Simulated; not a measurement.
System: TiO₂, space group Cmcm (No. 63), 12 atoms in the primitive cell.

```cif
data_structure
_symmetry_space_group_name_H-M 'P 1'
_symmetry_Int_Tables_number 1
_cell_length_a 5.0179
_cell_length_b 5.0179
_cell_length_c 10.2352
_cell_angle_alpha 90.000
_cell_angle_beta 90.000
_cell_angle_gamma 145.833
_cell_volume 144.74
loop_
_atom_site_label
_atom_site_type_symbol
_atom_site_fract_x
_atom_site_fract_y
_atom_site_fract_z
_atom_site_occupancy
Ti1 Ti 0.86691 0.13309 0.58314 1
Ti2 Ti 0.13309 0.86691 0.41686 1
Ti3 Ti 0.86691 0.13309 0.91686 1
Ti4 Ti 0.13309 0.86691 0.08314 1
O1 O 0.50000 0.50000 0.50000 1
O2 O 0.50000 0.50000 0.00000 1
O3 O 0.93424 0.06577 0.75000 1
O4 O 0.06577 0.93424 0.25000 1
O5 O 0.75440 0.24560 0.10287 1
O6 O 0.24560 0.75440 0.89713 1
O7 O 0.24560 0.75440 0.60287 1
O8 O 0.75440 0.24560 0.39713 1
```

PBEsol, Ti d U = 6 eV, built-in PAW, no spin polarisation, no spin-orbit coupling, 9×9×3 k mesh, 420 eV cutoff.

Predict the main features of the band structure and density of states. The path is Γ–X–S–R–A–Z–Γ–Y–X1–A1–T–Y|Z–T.

The material is gapped. The gap along this path is 2.99 eV and indirect, from the valence-band top between Y and X1 to the conduction-band bottom at Y; the smallest direct gap is 3.12 eV, between T and Y. At T the top valence band lies only 0.06 eV lower. The top valence band spans 0.6 eV and the lowest conduction band 0.6 eV. The direct gaps are 4.19 eV at R, 3.69 eV at Z and 4.25 eV at A.

The PAW data sets were made with another functional. The usual form of TiO2 is rutile or anatase. In reduced coordinates of the cell that was run, X is (0.274, 0.274, 0), S is (0, 0.5, 0), R is (0, 0.5, 0.5), A is (0.274, 0.274, 0.5), Z is (0, 0, 0.5), Y is (−0.5, 0.5, 0), X1 is (−0.274, 0.726, 0), A1 is (−0.274, 0.726, 0.5) and T is (−0.5, 0.5, 0.5).

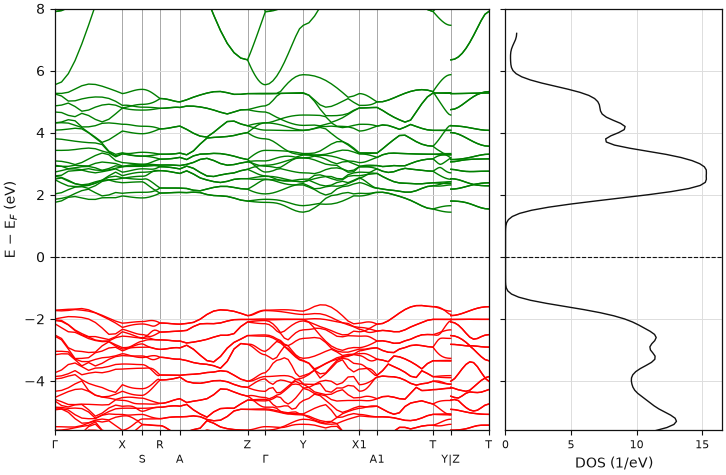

Band structure and density of states. Energies are counted from the Fermi level. The DOS curve is built from the levels of the k mesh with Gaussians 0.55 eV wide, which also blur the band edges; ripples of that width can come from the mesh.

The PBEsol+U band structure behind this (12 atoms in its input) took 23 s on 4 threads of Arm Neoverse V1, with a peak memory of 1.5 GiB. Launch command: `dft run input.yaml --threads 4 --pin off --max-ram 11264MiB --backend cpu --events-out ev --progress --plain --runs-dir out`. The host was shared with other jobs. The program was a development build.
